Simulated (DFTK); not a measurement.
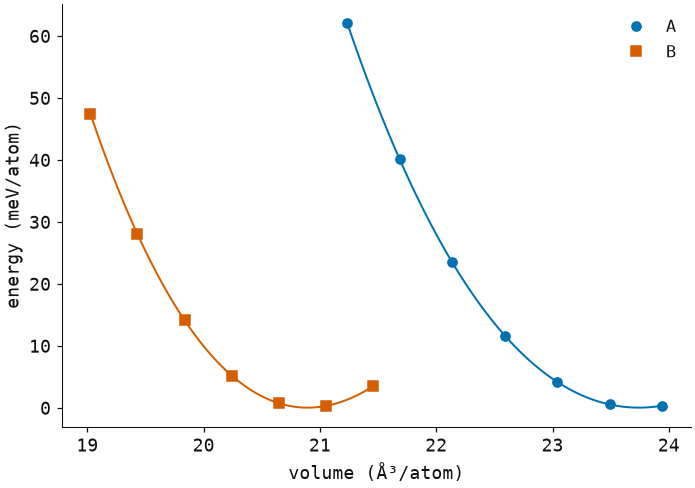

The figure compares two calculations of the energy against volume, each curve from its own zero. The first is for GaP, space group F-43m (No. 216).

The cell holds 2 atoms.

Calculation (DFTK 0.8.2): plane-wave DFT, no spin polarisation; energies at scaled volumes of the given cell, shape and fractions fixed, counted from the fit's minimum, third-order Birch-Murnaghan fit. Level: PBE.

```json
{"setting": "k mesh", "value": "8×8×8"}
{"setting": "occupations", "value": "Fermi–Dirac"}
{"setting": "smearing width", "value": "0.05 eV"}
{"setting": "potentials", "value": "dojo.nc.sr.pbe.v0_4_1.standard"}
{"setting": "wave cutoff", "value": "1088 eV"}
```

In the second, P is replaced by As on all its sites, which gives GaAs in the same structure. The second calculation uses wave cutoff 1142.8782 eV.

### Which of A and B is the second calculation, and what did the change do?

A. The equilibrium volume rises from 20.89 to 23.74 Å³/atom (+14 %) and the bulk modulus falls from 76.7 to 60.5 GPa (−21 %).

V0 and the bulk modulus come from third-order Birch–Murnaghan fits.

Cost: of two timed runs behind this (PBE equation of state; inputs of 2 atoms), the shorter took 18 min of wall time and the longer 19 min, on one thread of Intel Xeon Platinum 8488C (Sapphire Rapids). Launch command: `julia --threads=1 run.jl`. The hosts were shared with other jobs, which can slow a run.
